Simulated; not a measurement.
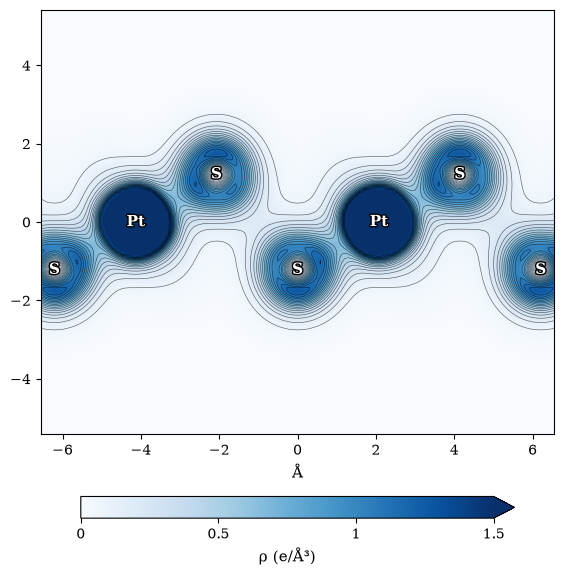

Figure 1: PtS$_{2}$ (slab). Valence charge density (pseudo) on the (110) plane of the calculation cell, a cut from vacuum to vacuum.

All numbers below come from DFT PBE+D3(BJ), scalar-relativistic, plane waves, PAW.

```xyz
12
Lattice="7.1666 0.0000 0.0000 -3.5833 6.2065 0.0000 0.0000 0.0000 20.4127" Properties=species:S:1:pos:R:3 pbc="T T T"
S     1.7916    1.0344    8.0000
S     0.0000    4.1377    8.0000
S     5.3749    1.0344    8.0000
S     3.5833    4.1377    8.0000
Pt   -3.5817    6.2060    9.2159
Pt    5.3745    3.1037    9.2190
Pt    3.5827    0.0006    9.2180
Pt    1.7924    3.1030    9.2188
S    -0.0004    2.0664   10.4332
S    -1.7934    5.1736   10.4362
S     3.5847    2.0676   10.4364
S     1.7931    5.1754   10.4307
```

**Describe what can be read from this map.**

Atoms in the plane: S and Pt.
Pt–S (2.40 Å): ρ is about 0.66 e/Å³ halfway.
The density dies away to nearly zero in the vacuum.

**Metal or insulator at this level of theory?**

It is gapped, with a Kohn–Sham gap of 2.0 eV on the k-point mesh (the band edges may lie off the mesh, which would make the gap smaller).

Time and hardware: the PBE+D3(BJ) single point behind this (12 atoms in its input) took 13 s of wall time on 2 threads of Intel Xeon Platinum 8488C (Sapphire Rapids), with a peak memory of 1.2 GiB. The command was `dft run input.yaml --threads 2 --pin off --max-ram 5120MiB --backend cpu --events-out ev --progress --plain --runs-dir out`. The host was shared, and the program was a development build.
